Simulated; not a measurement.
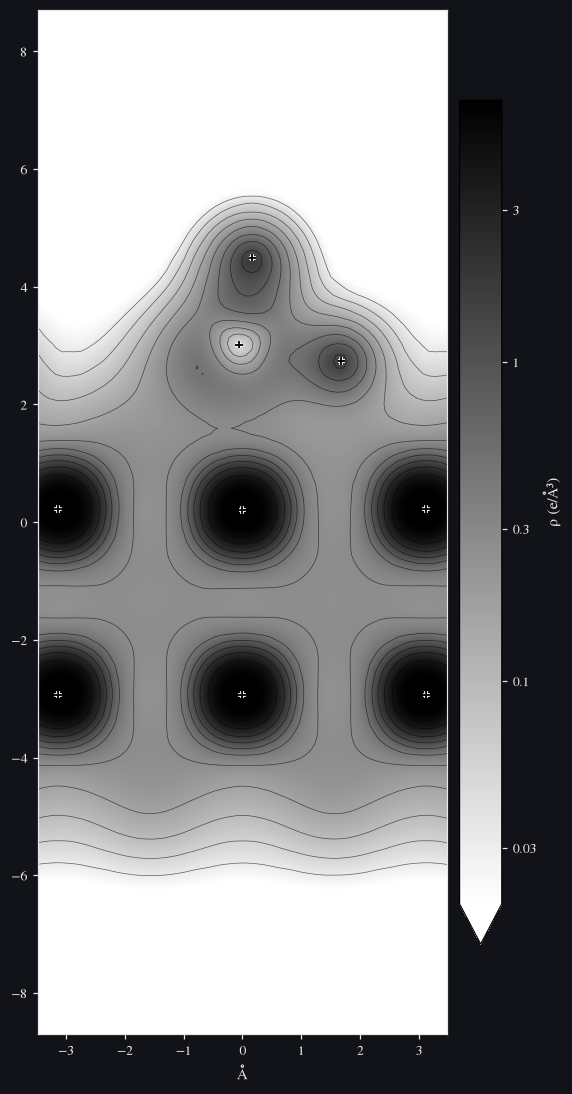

The valence electron density on a plane through atoms (crosses mark nuclei in the plane).

These are results of DFT PBE+D3(BJ), scalar-relativistic, plane waves, PAW, not measurements.

Candidates:
A. SiMo$_{20}$H$_{2}$Cl$_{2}$ (slab), a = 6.26 Å, b = 6.26 Å, c = 26.66 Å, α = 90.00°, β = 90.00°, γ = 90.00°. Relaxed with some atoms or directions held in place (force components of up to 1.2 eV/Å remain); computed without spin polarisation.
B. Mo (slab), a = 6.26 Å, b = 6.26 Å, c = 26.66 Å, α = 90.00°, β = 90.00°, γ = 90.00°. Not relaxed (largest force 1.6 eV/Å); computed without spin polarisation.

> Which system is this?

Candidate A: SiMo$_{20}$H$_{2}$Cl$_{2}$ on the (100) plane of the calculation cell, a cut from vacuum to vacuum, which holds Mo, Si and H. Si–H (1.51 Å): ρ at the midpoint is about 0.72 e/Å³.

Wall-clock times: PBE+D3(BJ) single point (20 atoms), 32 s; PBE+D3(BJ) relaxation (25 atoms), 23 min. They ran on 4 threads of Arm Neoverse V2. This isn't a like-for-like benchmark. The hosts were shared, so the times are rough. The program was a development build.
